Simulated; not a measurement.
## Electronic structure of Mg$_{8}$GaO$_{8}$ (cell with a defect) in real space

```
CELL_PARAMETERS angstrom
0.00000 4.41660 4.41660
4.41660 0.00000 4.41660
4.41660 4.41660 0.00000
ATOMIC_POSITIONS crystal
Mg 0.98754 0.03012 0.98101
O 0.21100 0.28546 0.28125
Mg 0.00152 0.02921 0.48781
O 0.22232 0.28547 0.71090
Mg 0.03277 0.51598 0.92970
O 0.21547 0.76882 0.23512
Mg 0.98768 0.53592 0.48816
O 0.23859 0.78325 0.73912
Mg 0.58644 0.74033 0.08638
O 0.71935 0.34129 0.21889
Mg 0.48124 0.02976 0.50117
O 0.78200 0.28467 0.72106
Mg 0.42783 0.51791 0.02125
O 0.73447 0.76831 0.28100
Mg 0.52055 0.51671 0.53285
O 0.78068 0.76825 0.71591
Ga 0.44619 0.16475 0.94507
```

The SCF solution may not be the lowest one; PAW files of the earlier set (soft_1); the program warned that a starting moment wasn't kept; spin-polarised.

These are results of an electronic-structure code, DFT LDA, scalar-relativistic, plane waves, PAW, not measurements.

Core electrons are frozen (PAW), and the valence fields are smoothed inside the atomic spheres.

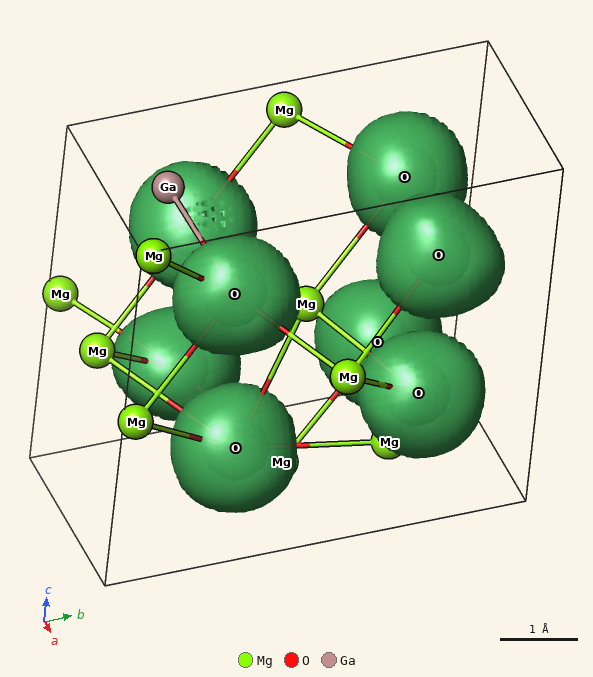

Figure 1. Isosurface of the electron localisation function at 0.75 (green), seen at an oblique angle. Core shells and regions of very low density are left out. Sticks mark near contacts.

Where are the electrons localised?

The ELF exceeds this value in eight regions wrapped around O (the valence shell of each), counted in one cell of 17 atoms. Regions shared between cells count once. Along the contacts the grid gives the following. Mg–O (1.96 Å): the ELF peaks at about 0.80 in the valence shell of O, 0.6 Å from its nucleus, and is about 0.35 at the midpoint: a largely ionic contact. Ga–O (2.12 Å): the ELF peaks at about 0.80 in the valence shell of O, 0.6 Å from its nucleus, and drops to about 0.20 between the two atoms: no localised pair shows between them.

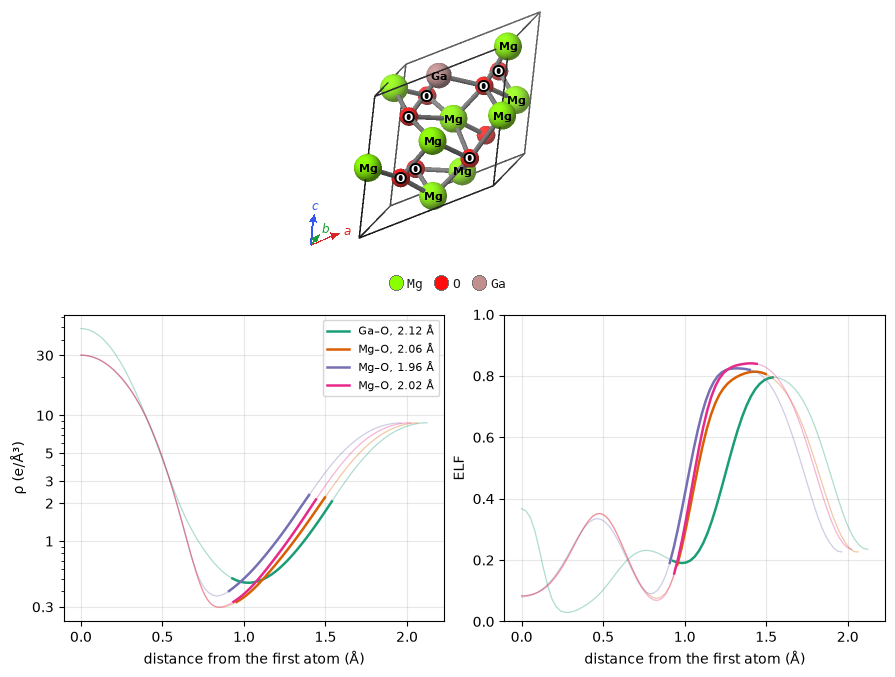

Figure 2. Valence charge density (pseudo) and ELF along straight lines between neighbouring atoms. Thin, pale parts lie inside the atomic spheres. The structure is drawn too.

Compare the contacts.

Ga–O (2.12 Å): the density is about 0.47 e/Å³ at the midpoint; the ELF peaks at about 0.80 in the valence shell of O, 0.6 Å from its nucleus, and drops to about 0.20 between the two atoms: no localised pair shows between them.
Mg–O (2.06 Å): ρ is about 0.39 e/Å³ halfway; the ELF peaks at about 0.80 in the valence shell of O, 0.6 Å from its nucleus, and is about 0.35 at the midpoint; a largely ionic contact.
Mg–O (1.96 Å): the density is about 0.48 e/Å³ at the midpoint; the ELF peaks at about 0.80 in the valence shell of O, 0.6 Å from its nucleus, and is about 0.35 at the midpoint; a closed-shell, largely ionic contact.
Mg–O (2.02 Å): ρ is about 0.39 e/Å³ halfway; the ELF peaks at about 0.85 in the valence shell of O, 0.6 Å from its nucleus, and is about 0.35 at the midpoint (an ionic contact with no shared pair).

The LDA relaxation behind this (17 atoms in its input) needed 2.8 min (wall time) on 2 threads of Intel Xeon Platinum 8488C (Sapphire Rapids), with a peak memory of 0.64 GiB. Launch command: `dft run input.yaml --threads 2 --pin off --max-ram 5120MiB --backend cpu --events-out ev --progress --plain --runs-dir out`. The host was shared with other jobs. The program was a development build.
